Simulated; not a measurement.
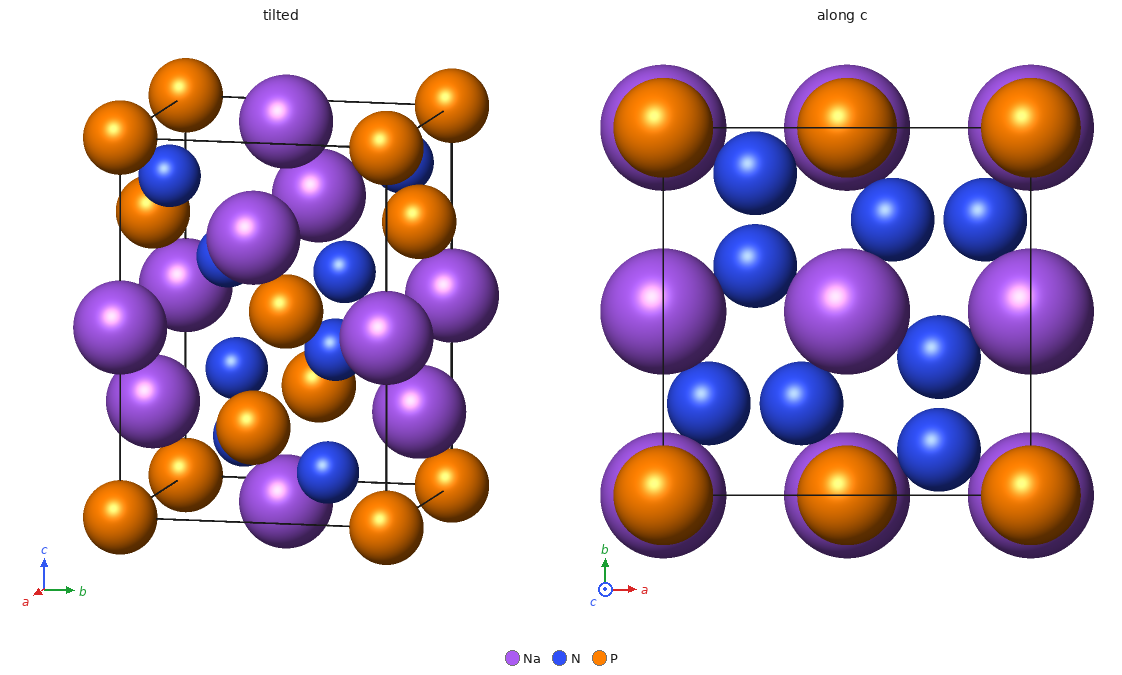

View slightly off an axis and along the c axis, drawn as a spheres-only model. Lines trace the edges of the conventional unit cell. Cell: a = 4.94 Å, b = 4.94 Å, c = 6.94 Å, α = 90.00°, β = 90.00°, γ = 90.00°.

The geometry is that of a structure as deposited in the Crystallography Open Database, scaled to 98.3 % of the listed volume, without relaxation. A calculation with the program used it as input.

Q: Describe the crystal.

A: The solid is NaPN2. The symmetry is that of I-42d (No. 122), on a body-centred tetragonal lattice. Among the common structure types it is chalcopyrite. Content of the cell: 4 Na, 4 P, 8 N (Z = 4). Each Na is bonded to eight N at about 2.4 to 2.9 Å. The neighbours of N are four Na and two P in a distorted trigonal prismatic arrangement (about 2.4 to 2.9 Å to Na, 1.6 Å to P). P is linked to four N in a distorted tetrahedral arrangement at about 1.6 Å.

Results below were computed with DFT, PAW plane waves, PBE; the settings were plane-wave cutoff 420 eV, k-points about 0.26 Å⁻¹ apart, Fermi-Dirac smearing of 0.1 eV, no spin polarisation.

Q: Predict the gap.

A: An insulator at this level, with a gap of 4.80 eV on the k-mesh.

Q: Predict the Bader charges.

A: Na +0.84 e; P +3.52 e; N -2.18 e.

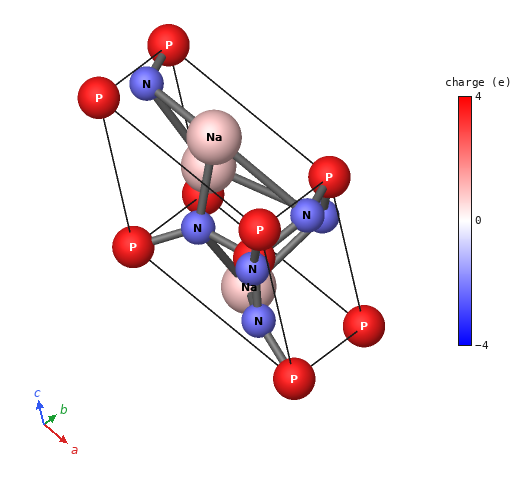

The atoms coloured by those charges. The run's cell of 8 atoms is drawn, so axes and origin can differ from the first picture.

Q: Has the structure come to rest?

A: No. The largest force is 0.47 eV/Å, on N. The pressure is 8.5 GPa, so the cell would expand.

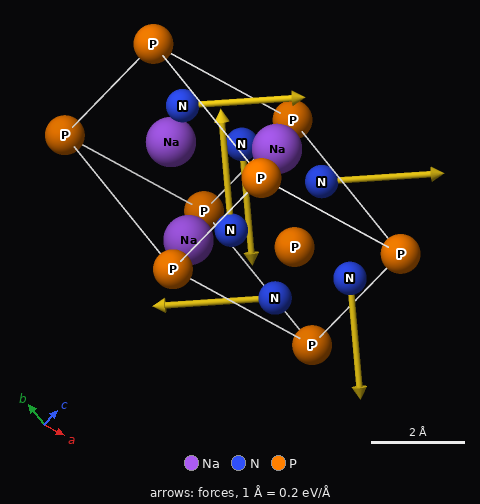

The forces as arrows. The run's cell of 8 atoms is drawn, so axes and origin can differ from the first picture.

Run time: the run behind this (8 atoms in its input) took 1.9 min (wall time) on one thread (processor not recorded). The program was a development build.
